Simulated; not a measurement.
**Single-point calculation, with input and output: Al3GaN4**

The run: single-point calculation of Al3GaN4 (8 atoms in the cell). Method and program: DFT, PBE, plane waves, PAW, spin-polarised.

The structure derives from a Materials Project entry. Some settings of this run were made unusual or wrong on purpose.

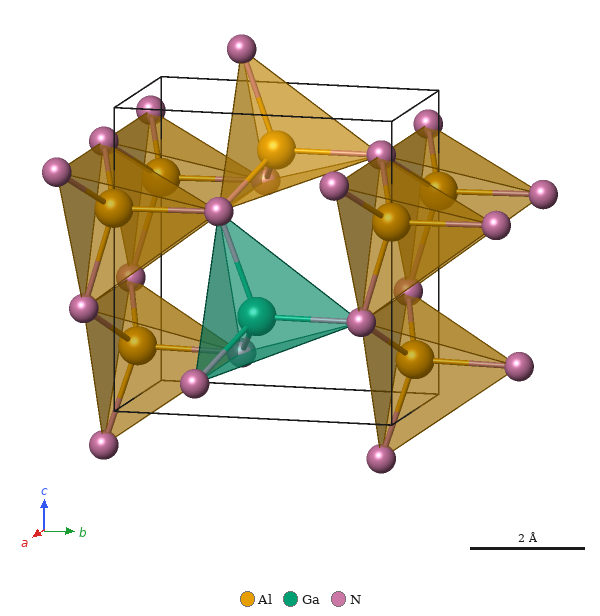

Figure 1. The structure (polyhedral view of the cell of the calculation, set on other vectors, seen slightly off an axis; polyhedra are completed across the faces of the cell).

**Input**
```yaml
crystal:
  lattice:
    - [5.0830036552, 0.0, -0.0001787476]
    - [0.0, 3.1510559615, 0.0]
    - [-0.0035781495, 0.0, 5.4553981688]
  atoms:
    - { symbol: Al, position: [0.5001730937, 0.5, 0.1672992374] }
    - { symbol: Al, position: [0.0006527181, 0.5, 0.8350343132] }
    - { symbol: Al, position: [0.0009449671, 0.0, 0.3314836933] }
    - { symbol: Ga, position: [0.4889744365, 0.0168302338, 0.6662199819] }
    - { symbol: "N", position: [0.1100961161, 0.0, 0.6662733443] }
    - { symbol: "N", position: [0.1228290361, 0.5, 0.1671683463] }
    - { symbol: "N", position: [0.6258355402, 0.5, 0.841234153] }
    - { symbol: "N", position: [0.6236596923, 0.0, 0.3252875887] }
basis:
  ecutwfc: 420
kpoints:
  mp_grid: { grid: [6, 8, 4] }
hamiltonian:
  xc: pbe
scf:
  occupations: { method: gaussian, width: 0.05 }
  max_iter: 100
output:
  forces: true
  eigenvalues: true
  stress: true
magnetization:
  spin_polarized: true
  initial_magnetization: 7
```

Run on 2 threads of Intel Xeon @ 2.70GHz, 189 GiB of memory available, shared host.

Launched with:
```bash
dft run input.yaml --threads 2 --pin off --max-ram 5120MiB --backend cpu --events-out ev --progress --plain --runs-dir out
```

**Output**
```
Engine: dft, x86_64-unknown-linux-gnu
Pseudopotentials: kind: paw
Pseudopotential: Al, paw, valence charge 3, recommended cutoff 420 eV (normal), Al.paw
Pseudopotential: Ga, paw, valence charge 13, recommended cutoff 420 eV (normal), Ga.paw
Pseudopotential: N, paw, valence charge 5, recommended cutoff 420 eV (normal), N.paw
Functional definition: PBE
  parameter kappa = 0.804
  parameter beta = 0.06672455060314922
  exchange = pbe_x(kappa = kappa, mu = beta*pi^2/3)
  correlation = pbe_c(beta = beta)
Crystal: 8 atoms, lattice volume = 87.378 Å³
Basis set: ecut = 420 eV, 1701 PW (Γ), exchange–correlation on 72×48×80 points (8 copies of the dense FFT grid, shifted against one another)
Bands: 33, of which v1, the nominal top of the filled ones, is band 21 counted from 1 (20 counted from 0)
Symmetry: 1 space group operations
Space group: P1 (ITA 1), of the structure as read, at distance tolerance 4.4e-5 Å
Magnetic group: BNS 1.1 (UNI 1), of the structure as read, at distance tolerance 4.4e-5 Å
k-points: 100 of 192 (time reversal used)
Non-local potential: Al, projectors of the file, l = 0: 2, l = 1: 2, l = 2: 1
Non-local potential: Ga, projectors of the file, l = 0: 2, l = 1: 2, l = 2: 3, l = 3: 1
Non-local potential: N, projectors of the file, l = 0: 2, l = 1: 2, l = 2: 1
PAW form: soft (Blöchl's): semilocal exchange-correlation on the pseudo side does not see the compensation charge
PAW one-centre angular grid: Al, 110 points (default); XC on 64 Gauss nodes
PAW one-centre angular grid: Ga, 590 points (default); XC on 64 Gauss nodes
PAW one-centre angular grid: N, 110 points (default); XC on 64 Gauss nodes
Initial density: superposition of atomic densities (chi_scale 0.1, normalization cell, long waves kept (reshape's long-wave potential 0.15 eV rms))
Starting moments: Σ|m| = 7 μB on 8 of 8 sites
Initial wavefunctions: pseudopotential atomic-orbital guess
Functional: x = pbe(κ = 0.804, μ = 0.2195149727645171), c = pbe(β = 0.06672455060314922)
SCF iter   1: F=—  HF=-6919.624506 eV  |F-HF|=—  |Δ(HF+E_count)|=         —  Δρ=6.77e-2 (↑5.32e-2 ↓6.77e-2)  dr2=5.60e0  dr2_m=1.79e0  M=7.000 μB ∫|m|=7.000 μB  β_m=1.00  ethr=3.10e-3  ⟨swp⟩=6.3  Hψ=29567  notcnv=0  defer=17
preconditioner: auto → Kerker (q_TF=auto, 2.415 Å⁻¹)  [metal: Δε(μ)=0.006 eV  Ē_g=15.713 eV  σ=0.050 eV  W_gap=0.06  n_scr=20 (ndim 8)  ℏωp=25.7 eV  f_vac=0.000  D(μ)=5.12/eV (n_scr^D=46)]
spin=Collinear: Kerker preconditioning applied to the charge; magnetization (m = ρ↑ − ρ↓) channel mixes plain (no charge-response kernel on spin).
SCF iter   2: F=—  HF=-6940.721204 eV  |F-HF|=—  |Δ(HF+E_count)|=         —  Δρ=9.79e-2 (↑5.04e-2 ↓9.79e-2)  dr2=1.00e1  dr2_m=2.93e0  M=0.000 μB ∫|m|=0.551 μB  β_m=0.30  ethr=3.10e-3  ⟨swp⟩=2.0  Hψ=12926  notcnv=0  defer=937
Mixer restart at iter 2: flushing history
preconditioner: auto → Resta (q_TF=auto, 2.415 Å⁻¹)  ε∞=3.4  [insulator: Δε(μ)=2.643 eV  Ē_g=16.569 eV  σ=0.050 eV  W_gap=1.00  n_scr=20 (ndim 8)  ℏωp=25.7 eV  f_vac=0.000  D(μ)=0.00/eV (n_scr^D=0)  ε∞_Penn≈3.4]
spin=Collinear: Resta preconditioning applied to the charge; magnetization (m = ρ↑ − ρ↓) channel mixes plain (no charge-response kernel on spin).
SCF iter   3: F=—  HF=-6939.882117 eV  |F-HF|=—  |Δ(HF+E_count)|=   8.39e-1  Δρ=5.83e-2 (↑4.23e-2 ↓5.83e-2)  dr2=2.71e0  dr2_m=1.51e0  M=0.000 μB ∫|m|=0.408 μB  β_m=0.30  ethr=3.10e-3  ⟨swp⟩=2.3  Hψ=10431  notcnv=0  defer=937
SCF iter   4: F=—  HF=-6939.923946 eV  |F-HF|=—  |Δ(HF+E_count)|=   4.18e-2  Δρ=3.85e-2 (↑3.85e-2 ↓2.99e-2)  dr2=4.04e-1  dr2_m=7.83e-1  M=0.000 μB ∫|m|=0.311 μB  β_m=0.30  ethr=3.10e-3  ⟨swp⟩=2.6  Hψ=12235  notcnv=0  defer=1288
SCF iter   5: F=—  HF=-6940.231848 eV  |F-HF|=—  |Δ(HF+E_count)|=   3.08e-1  Δρ=2.23e-2 (↑2.23e-2 ↓2.20e-2)  dr2=8.98e-3  dr2_m=3.90e-1  M=0.000 μB ∫|m|=0.238 μB  β_m=0.30  ethr=9.62e-4  ⟨swp⟩=2.9  Hψ=10212  notcnv=0  defer=1288
SCF iter   6: F=—  HF=-6940.410857 eV  |F-HF|=—  |Δ(HF+E_count)|=   1.79e-1  Δρ=1.60e-2 (↑1.59e-2 ↓1.60e-2)  dr2=3.83e-3  dr2_m=2.03e-1  M=0.000 μB ∫|m|=0.184 μB  β_m=0.30  ethr=2.14e-5  ⟨swp⟩=2.0  Hψ=10604  notcnv=0  defer=1288
SCF iter   7: F=—  HF=-6940.503281 eV  |F-HF|=—  |Δ(HF+E_count)|=   9.24e-2  Δρ=1.15e-2 (↑1.15e-2 ↓1.15e-2)  dr2=3.22e-4  dr2_m=1.06e-1  M=0.000 μB ∫|m|=0.143 μB  β_m=0.30  ethr=9.11e-6  ⟨swp⟩=2.0  Hψ=10335  notcnv=0  defer=1288
SCF iter   8: F=—  HF=-6940.549172 eV  |F-HF|=—  |Δ(HF+E_count)|=   4.59e-2  Δρ=8.34e-3 (↑8.33e-3 ↓8.34e-3)  dr2=3.12e-5  dr2_m=5.56e-2  M=0.000 μB ∫|m|=0.110 μB  β_m=0.30  ethr=7.66e-7  ⟨swp⟩=2.0  Hψ=9928  notcnv=0  defer=1288
Mixer restart at iter 8: flushing history
spin-set hold released at iteration 8 (site moments contracting): the magnetisation degrees of freedom join the quasi-Newton model from the next iteration; the mixer history was flushed
SCF iter   9: F=—  HF=-6940.572681 eV  |F-HF|=—  |Δ(HF+E_count)|=   2.35e-2  Δρ=6.07e-3 (↑6.07e-3 ↓6.07e-3)  dr2=1.67e-5  dr2_m=2.95e-2  M=0.000 μB ∫|m|=0.086 μB  β_m=0.65  ethr=7.43e-8  ⟨swp⟩=3.2  Hψ=13267  notcnv=0  defer=1288
SCF iter  10: F=—  HF=-6940.598347 eV  |F-HF|=—  |Δ(HF+E_count)|=   2.57e-2  Δρ=3.45e-4 (↑3.24e-4 ↓3.45e-4)  dr2=1.37e-6  dr2_m=8.96e-5  M=0.000 μB ∫|m|=0.012 μB  β_m=0.82  ethr=3.97e-8  ⟨swp⟩=3.1  Hψ=14963  notcnv=0  defer=1288
SCF iter  11: F=—  HF=-6940.598277 eV  |F-HF|=—  |Δ(HF+E_count)|=   7.04e-5  Δρ=1.21e-4 (↑1.21e-4 ↓9.78e-5)  dr2=3.84e-6  dr2_m=8.55e-6  M=0.000 μB ∫|m|=0.004 μB  β_m=0.91  ethr=3.26e-9  ⟨swp⟩=3.0  Hψ=12478  notcnv=0  defer=1288
SCF iter  12: F=—  HF=-6940.598292 eV  |F-HF|=—  |Δ(HF+E_count)|=   1.54e-5  Δρ=6.34e-5 (↑5.30e-5 ↓6.34e-5)  dr2=8.21e-6  dr2_m=3.61e-7  M=0.000 μB ∫|m|=0.001 μB  β_m=0.91  ethr=3.26e-9  ⟨swp⟩=3.1  Hψ=12574  notcnv=0  defer=1288
SCF iter  13: F=—  HF=-6940.598285 eV  |F-HF|=—  |Δ(HF+E_count)|=   6.61e-6  Δρ=6.21e-6 (↑5.34e-6 ↓6.21e-6)  dr2=7.38e-9  dr2_m=2.52e-8  M=0.000 μB ∫|m|=0.000 μB  β_m=0.96  ethr=2.38e-10  ⟨swp⟩=9.3  Hψ=36416  notcnv=0
SCF iter  14: F=—  HF=-6940.598286 eV  |F-HF|=—  |Δ(HF+E_count)|=   6.79e-8  Δρ=2.43e-6 (↑2.43e-6 ↓1.97e-6)  dr2=1.35e-8  dr2_m=4.58e-10  M=0.000 μB ∫|m|=0.000 μB  β_m=0.79  ethr=1.76e-11  ⟨swp⟩=3.3  Hψ=17039  notcnv=0
SCF iter  15: F=—  HF=-6940.598286 eV  |F-HF|=—  |Δ(HF+E_count)|=   2.82e-9  Δρ=4.59e-7 (↑4.59e-7 ↓4.42e-7)  dr2=1.32e-10  dr2_m=1.32e-10  M=0.000 μB ∫|m|=0.000 μB  β_m=0.86  ethr=1.76e-11  ⟨swp⟩=3.0  Hψ=15379  notcnv=0
SCF iter  16: F=-6940.598286 eV  HF=-6940.598286 eV  |F-HF|=5.46e-11  |Δ(HF+E_count)|=  5.59e-10  Δρ=1.84e-7 (↑1.60e-7 ↓1.84e-7)  dr2=7.57e-11  dr2_m=5.08e-12  M=0.000 μB ∫|m|=0.000 μB  ethr=1.00e-12  ⟨swp⟩=2.1  Hψ=11955  notcnv=0
SCF 1 converged in 16 iterations: F = -6940.598286 eV  dr2 = 7.57e-11
  greatest PAW one-centre occupation: 0.995 electrons in one spin orbital (limit 2), on the Ga atom at site 3 (counted from 0), in its partial waves of l = 2
```

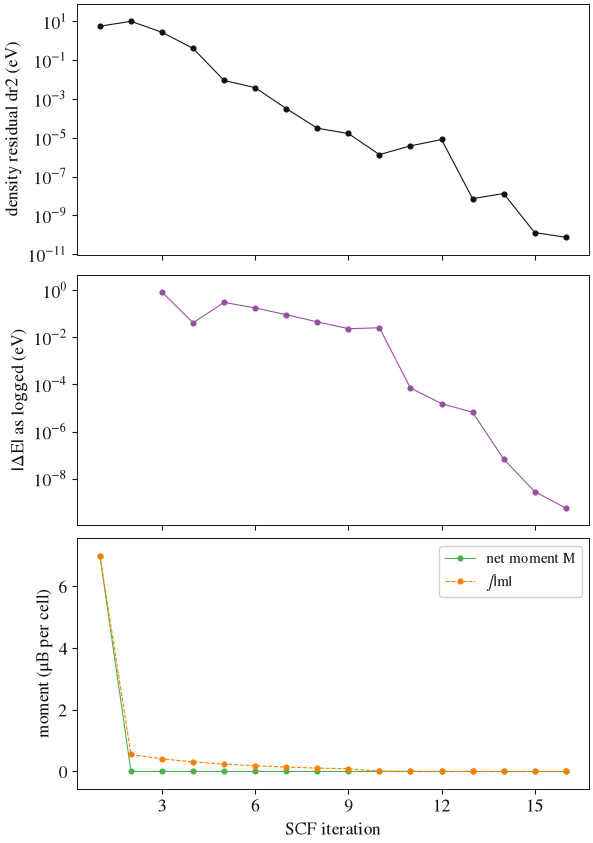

Figure 2. Convergence of the self-consistent field: density residual dr2, size of the energy change and magnetic moment against the SCF iteration. The residual falls unevenly and jumps up by a factor of two or more 2 times on the way down. The net moment goes from 7.0 to 0.0 μB per cell, and ∫|m| falls to zero.

```
WARN: the starting moments were not kept: the SCF closed with an absolute magnetisation of 3.5e-6 μB, where they sum to 7 μB in size (8 sites). That is at most 0.1 of that sum. Measured as dr2_m measures the in/out step, that magnetisation stands 8.7e-13 eV from none, at or under the dr2_threshold of 1.0e-7 eV: it is no larger than a step whose dr2_m would equal this threshold. The system may hold no moment; this SCF shows only that its start led to no more than that. To try another start: raise the starting moments (crystal.atoms[].spin, magnetization.per_species, magnetization.initial_magnetization, or on a non-collinear deck that types none of these the spinor_matrix: blocks that start its atoms; where the total moment is fixed, keep their sum and leave initial_magnetization as it is; typed ones take the place of any that the run laid by itself, positive ones on a crystal's lanthanoids without a Hubbard term where scf.initial_density.shell_occupations: [] is typed) or, if the notice of its spin-set hold's release reads "site moments contracting" or "site moments show no strong build", lengthen the hold (scf.mixing.spin_hold: { on: { confirm: 4 } }). Each may lead to a state that holds a moment. A second SCF, from the converged charge density, with the starting moments and any scf.initial_density.shell_occupations laid on it anew, would have followed, and was not run: the deck does not ask for one (magnetization.retry_lost_moments is false, the default). To let it run, set magnetization.retry_lost_moments: true and run the deck again, where that key's refused combinations let it; where memory then withholds it, that run's warning says so.
SCF converged after 16 iterations
Magnetization: 0.0000 μB (21.0000 up, 21.0000 down)
Absolute magnetization: 0.0000 μB (∫|ρ↑−ρ↓|, with the PAW one-centre terms)
Spin contamination: 0.0000 ħ² per cell (⟨S²⟩ above its minimum at these occupations)
Per-site moments (μB) at R_I (Å): [(-1.21036239578965e-8, 0.7798046299829244), (3.112335431004962e-8, 0.786027270378507), (2.4562694708744712e-8, 0.7872374130629328), (-2.342253778064642e-10, 0.7947101968836865), (-1.8059206267709264e-7, 0.7870084178666163), (1.87352833837689e-7, 0.7899328413592449), (3.796702226186516e-7, 0.7798046299829244), (3.495501797436721e-7, 0.7846591474708876)]
Free energy (F): -6940.598286 eV
Harris-Foulkes:  -6940.598286 eV  (|F-HF|=5.46e-11)
Internal energy: -6940.598286 eV  (E = F + TS)
E sigma→0 (E₀):  -6940.598286 eV
Fermi energy:    9.266758 eV
--- Per-component energies (eV) ---
  E_band       = 18.347862
  E_kinetic    = 721.921198
  E_local      = -3184.271365  (includes V_loc(G=0)·N_el)
  E_nonlocal   = 640.097645
  E_hartree    = 1402.099312
  E_xc         = -433.270562
  E_vxc        = -456.689249  (∫ρ·V_xc dr)
  E_paw        = -3905.467402  (= ΣΔE_a)
  E_vpaw       = -506.909036  (= ΣTr[D̂ρ^β])
  E_aug_tail   = 0.000317  (compensation charges beyond the density's cutoff)
  E_ewald      = -2181.707428
  E_smearing   = -0.000000  (= −TS)
  E_closure    = 0.000000  (closes the sum)
  Σ components = -6940.598286   (vs F -6940.598286, Δ=0.00e0)
--- Forces (eV/Å), atoms counted from 1 ---
  atom   1  Al     0.10365266     0.03266708    -0.02691622
  atom   2  Al    -0.27502206     0.03204643     0.05068059
  atom   3  Al    -0.16857974    -0.00465055    -0.04945248
  atom   4  Ga     0.93070629    -0.63436436    -0.00488233
  atom   5  N     -0.35251856     0.04685907    -0.00803751
  atom   6  N     -0.00062402     0.00067441     0.00690882
  atom   7  N     -0.14515855     0.48114782    -0.08913177
  atom   8  N     -0.09247684     0.04562029     0.12082846
  max |Σ_I F_I| component: 2.08e-5 eV/Å
--- Stress (GPa, compression-positive) ---
        1.133343       0.533797       0.018373
        0.533798      -0.354660       0.671550
        0.018349       0.671549      -0.384806
  P = ⅓ Tr σ = 0.1313 GPa (1.313 kbar)
--- Band table (eV; the first three rows and the last of 200) ---
  k-point 0 ↑: bands = ["-7.6764", "-6.4468", "-6.3175", "-5.4763", "-5.3330", "-5.2797", "-5.2093", "-4.5474", "-4.2145", "1.3065", "2.0355", "3.2412", "4.0410", "5.3671", "5.6692", "6.5670", "6.6269", "6.8487", "7.4638", "7.5172", "7.6236", "10.9099", "12.9900", "13.4356", "13.4478", "15.0097", "17.2956", "17.6858", "17.9306", "18.4540", "18.5401", "18.8254", "19.8278"]
  k-point 1 ↑: bands = ["-7.5025", "-6.5882", "-6.2894", "-5.6393", "-5.3434", "-5.2811", "-5.2094", "-4.6016", "-4.1870", "1.5529", "2.5450", "3.2799", "3.8198", "5.5147", "5.7603", "6.2833", "6.3723", "6.6041", "6.9038", "7.3919", "7.5376", "11.7865", "13.3313", "13.7748", "14.1038", "15.0009", "16.8355", "17.2015", "17.6163", "18.2828", "18.7867", "18.9314", "19.4537"]
  k-point 2 ↑: bands = ["-7.1251", "-6.9566", "-6.2673", "-5.7739", "-5.3463", "-5.2859", "-5.2094", "-4.5779", "-4.2382", "2.0657", "2.4389", "3.8836", "4.1674", "4.8436", "5.3165", "5.8490", "5.9841", "6.9798", "7.0023", "7.0660", "7.4270", "12.9373", "13.2084", "14.4325", "14.8312", "15.3393", "15.6031", "16.5699", "17.3456", "18.8168", "18.8677", "18.8982", "19.0873"]
  k-point 99 ↓: bands = ["-6.4648", "-6.2141", "-5.9525", "-5.3858", "-5.2802", "-5.2324", "-4.7106", "-4.5550", "-4.0325", "1.3653", "1.9295", "1.9562", "2.1307", "5.8560", "5.9177", "5.9671", "6.0009", "6.0850", "6.1369", "6.2650", "6.3142", "12.1934", "12.6061", "12.6582", "12.8151", "15.2090", "16.4263", "16.5503", "17.0057", "18.0741", "18.8276", "18.9289", "18.9728"]
```

**Outcome**

| quantity | value |
| --- | --- |
| outcome | converged |
| space group (tolerance 0.01 Å) | P1 (1) |
| electrons treated | 42 |
| free energy | −6940.5983 eV |
| Fermi energy | 9.267 eV |
| gap on the k-point mesh | 3.29 eV |
| net moment of the cell | 0.00 μB |
| integrated absolute moment | 0.00 μB |
| pressure | 0.13 GPa |
| largest force (length of the vector) | 1.126 eV/Å |
| wall time | 55 s (CPU time 1.7 min) |
| peak memory | 0.68 GiB |

**Remarks**

The input was spoiled on purpose: a spin that needn't suit the system (`magnetization`). It hardly changed the energy here: the run converged to that of the sound run within 1 meV per atom. The program warns: starting moments were lost or changed.
